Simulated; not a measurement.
# Calculations on AgI and related structures

## 1. Relaxation

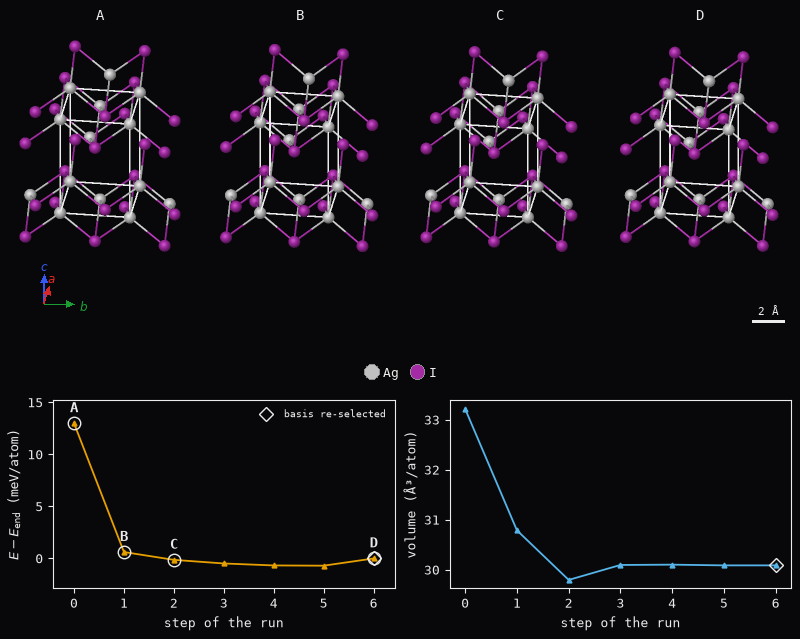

Frames of a relaxation of crystalline AgI (set up in P4/nmm), marked on the history of the run. A ball-and-stick model of the cell of the calculation, seen from a free direction.

All numbers below come from DFT PBE+D3(BJ), scalar-relativistic, plane waves, PAW. Set-up: plane-wave cutoff 420 eV; k-point mesh 6 × 6 × 4; occupations gaussian; smearing width 0.02 eV; no spin polarisation; cell and atoms relaxed; force threshold 0.005 eV/Å; at most 80 steps.

Describe the path.

Answer. Over 5 accepted moves (6 points after the start) the energy falls by 13.0 meV per atom. Largest force component: 0.016 eV/Å at the start, 0.00067 eV/Å at the end. Pressure: −1.08 GPa at the start and 0.00 GPa at the end. The SCF was repeated once at an unchanged geometry on a basis and grid sized afresh for the cell, which shifted the energy by 0.7 meV per atom at most. The largest moves relative to the cell, 0.13 Å, are those of I atoms. Ag stays in place. Cell: a = b 4.471 → 4.393 Å (−1.8 %), c 6.645 → 6.238 Å (−6.1 %). Volume −9.4 %. Near-neighbour distances that change, for instance: Ag–I 2.905 → 2.886 Å. The space group stays P4/nmm (No. 129). Cost: 22 s on 4 threads of Arm Neoverse V1, on a shared host, peak memory 0.54 GiB. Energy changes below include the shifts from bases selected anew. From step 0 to 1: I atoms move most (0.10 Å), volume −7.3 %, energy −12.4 meV per atom. From step 1 to 2: I atoms move most (0.03 Å), volume −3.2 %, energy −0.8 meV per atom. From step 2 to 6: volume +1.0 %, energy +0.1 meV per atom.

```
step  E − E(0), meV/atom  largest force component, eV/Å  pressure, GPa  volume, Å³/atom                      note
   0                0.00                         0.0159          -1.08           33.216                          
   1              -12.38                         0.0354          -0.42           30.789                          
   2              -13.14                         0.0527           0.40           29.798                          
   3              -13.48                         0.0193          -0.01           30.097                          
   4              -13.67                         0.0022           0.00           30.104                          
   5              -13.70                         0.0012           0.00           30.089                          
   6              -13.00                         0.0007           0.00           30.089  same geometry, new basis
```

## 2. Relaxation

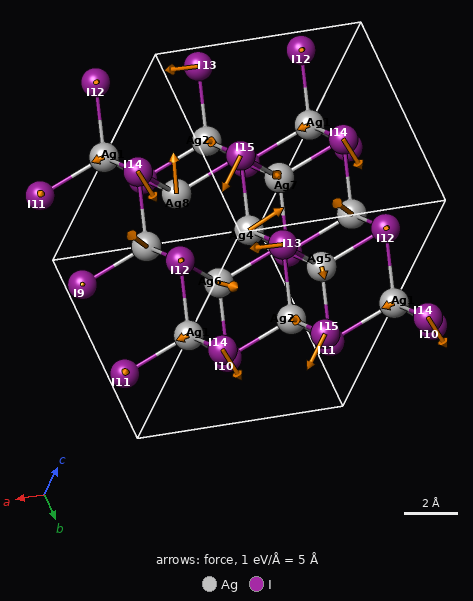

Starting geometry of a defect cell of composition Ag₈I₇ (cell charge +1) with the computed forces as orange arrows. A ball-and-stick model of the cell of the calculation (origin shifted), seen from a free direction.

Case: I vacancy, atoms relaxed.

Method: DFT PBE+D3(BJ), scalar-relativistic, plane waves, PAW. Set-up: plane-wave cutoff 420 eV; k-point mesh 4 × 4 × 4; occupations gaussian; smearing width 0.05 eV; no spin polarisation; atoms relaxed in a fixed cell; force threshold 0.02 eV/Å; at most 50 steps.

### Is this structure relaxed? If not, where do the atoms go?

It isn't relaxed: the largest force vector, on Ag atoms, is 0.33 eV/Å. The final displacements follow the starting forces only in part (cosine between the two patterns 0.58). The energy falls by 0.486 eV per cell of the calculation in 7 accepted moves (8 points after the start). Largest force component: 0.24 eV/Å at the start, 0.015 eV/Å at the end. 1 step only repeated the SCF at the same geometry. The largest moves, 0.74 Å, are those of Ag atoms. By element the largest moves are Ag 0.74 Å, I 0.33 Å. The cell doesn't change. Among the contacts that change: Ag–Ag 3.106 → 2.889 Å, Ag–I 2.886 → 2.770 Å, Ag–I 2.886 → 2.951 Å, Ag–I 2.886 → 2.837 Å. Bond angles that change, for instance: Ag–I–Ag 99.1° → 67.3°, Ag–I–Ag 65.1° → 92.1°, I–Ag–I 99.1° → 112.3°.

Limits of the set-up: the cell is charged, on a uniform background, and energies carry no finite-size correction.

## 3. Vacancy jump

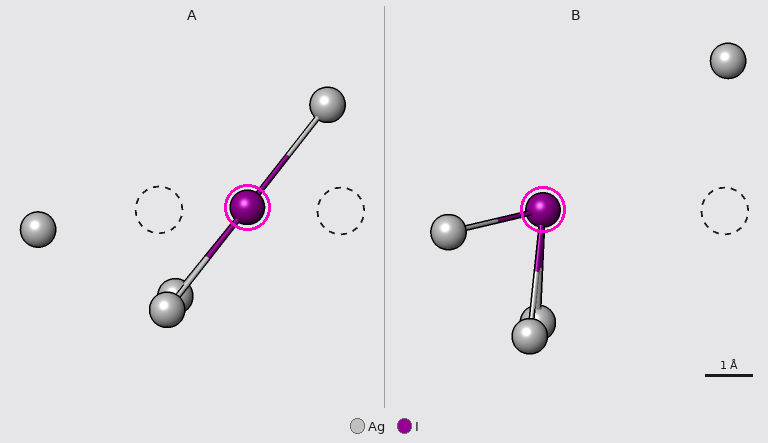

A vacancy jump of iodine in AgI (P4/nmm phase), in a cell of charge +1 (on a uniform background) with 15 atoms, whose images lie 8.8 Å apart. One frame is the relaxed vacancy; in the other the neighbouring I atom (ringed) was set half-way along its jump of 3.98 Å and all atoms were relaxed in the symmetry of that start. Dashed circles mark empty sites. A ball-and-stick model of the slice 3.8 Å thick through the jump, out to 4.4 Å from its middle, seen across the jump.

Computed with DFT PBE+D3(BJ), scalar-relativistic, plane waves, PAW. Set-up: plane-wave cutoff 420 eV; k-point mesh 4 × 4 × 4; occupations gaussian; smearing width 0.05 eV; no spin polarisation; atoms relaxed in a fixed cell; force threshold 0.02 eV/Å.

Q: Which frame is the half-way one, and how far apart are the two in energy?

A: Frame A is the half-way start after relaxation. It lies 0.81 eV above the relaxed vacancy. The atom stays half-way, on the straight line. The symmetry of the start was kept and can hold it there, so for a path with one hump at the middle this is the barrier or an upper bound to it. There it has 4 Ag as nearest neighbours, the closest at 3.00 Å. The gap on the mesh is 1.10 eV with the relaxed vacancy and 0.55 eV half-way.

Limits of the set-up: the cell is charged, on a uniform background, and energies carry no finite-size correction.
